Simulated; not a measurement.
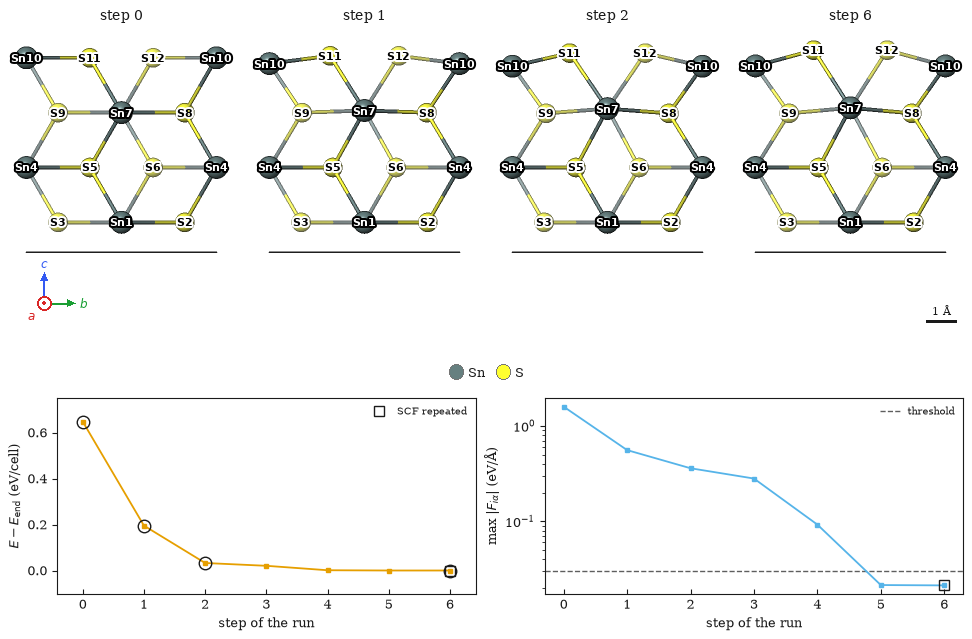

Frames of a constrained relaxation of a slab of composition SnS$_{2}$ (cut from the P-3m1 phase), marked on the history of the run. A ball-and-stick model of the cell of the calculation, outlined in the plane, without the vacuum, seen along the a axis.

Case: clean slab, lower half held. The slab is the (1 1 0) face of SnS2. 6 atoms are held fixed.

Computed with an electronic-structure code, DFT PBE+D3(BJ), scalar-relativistic, plane waves, PAW.

The input:
```yaml
crystal:
  lattice:
    - [5.799921007, 0.0, 0.0]
    - [0.0, 6.3561786888, 0.0]
    - [0.0, 0.0, 22.5046122155]
  atoms:
    - { symbol: Sn, position: [0.0, 0.5, 0.377700354] }
    - { symbol: S, position: [0.7451440802, 0.8333333333, 0.377700354] }
    - { symbol: S, position: [0.2548559198, 0.1666666667, 0.377700354] }
    - { symbol: Sn, position: [0.0, 0.0, 0.4592334513] }
    - { symbol: S, position: [0.7451440802, 0.3333333333, 0.4592334513] }
    - { symbol: S, position: [0.2548559198, 0.6666666667, 0.4592334513] }
    - { symbol: Sn, position: [0.0, 0.5, 0.5407665487] }
    - { symbol: S, position: [0.7451440802, 0.8333333333, 0.5407665487] }
    - { symbol: S, position: [0.2548559198, 0.1666666667, 0.5407665487] }
    - { symbol: Sn, position: [0.0, 0.0, 0.622299646] }
    - { symbol: S, position: [0.7451440802, 0.3333333333, 0.622299646] }
    - { symbol: S, position: [0.2548559198, 0.6666666667, 0.622299646] }
basis:
  ecutwfc: 420
kpoints:
  mp_grid: { grid: [5, 4, 1] }
hamiltonian:
  xc: pbe
  dispersion: d3bj
scf:
  occupations: { method: gaussian, width: 0.05 }
output:
  forces: true
  eigenvalues: true
  write_density: true
  write_potential: true
  elf: true
  volumetric_format: npy
relax:
  adjacent_minimum: "off"
  f_tol: 0.03
  max_steps: 70
  constraints: [{ sites: [0, 1, 2, 3, 4, 5] }]
efield:
  axis: 3
  dipole_correction: true
  ramp_width: 0.04
```

Launched with:
```bash
dft run input.yaml --threads 4 --pin off --max-ram 10240MiB --backend cpu --events-out ev --progress --plain --runs-dir out
```

Q: What happens along the run?

A: Over 5 accepted moves (6 points after the start) the energy falls by 0.648 eV per cell of the calculation. The largest force component left free by the constraints goes from 1.6 to 0.021 eV/Å. 1 step only repeated the SCF at the same geometry. The largest moves, 0.38 Å, are those of S11 and S12. S12 goes at 47° to the normal (+c side). Largest moves by element: S 0.38 Å, Sn 0.27 Å. The cell stays as it was. Near-neighbour distances that change, for instance: Sn10–S11 2.583 → 2.380 Å, S5–Sn7 2.583 → 2.700 Å, S8–Sn10 2.583 → 2.486 Å, Sn4–S8 2.583 → 2.636 Å. Bond angles that change, for instance: S11–Sn10–S12 180.0° → 154.4°, S8–Sn10–S9 89.5° → 100.8°, S8–Sn10–S11 90.5° → 100.5°. From step 0 to 1: Sn10 moves most (0.19 Å), energy −0.453 eV per cell of the calculation. From step 1 to 2: S atoms move most (0.19 Å), energy −0.163 eV per cell of the calculation. From step 2 to 6: S atoms move most (0.11 Å), energy −32.6 meV per cell of the calculation.

| step | E − E(0), meV/atom | largest force component, eV/Å | note |
| --- | --- | --- | --- |
| 0 | 0.00 | 1.5931 |  |
| 1 | -37.71 | 0.5584 |  |
| 2 | -51.26 | 0.3603 |  |
| 3 | -52.27 | 0.2810 |  |
| 4 | -53.88 | 0.0924 |  |
| 5 | -53.98 | 0.0215 |  |
| 6 | -53.98 | 0.0213 | same geometry, SCF repeated |

Time and hardware: a run of the PBE+D3(BJ) relaxation behind this (12 atoms in its input) took 36 s on 4 threads of AMD EPYC 9R45 (Zen 5), with a peak memory of 1.7 GiB. The host was shared, and the program was a development build.
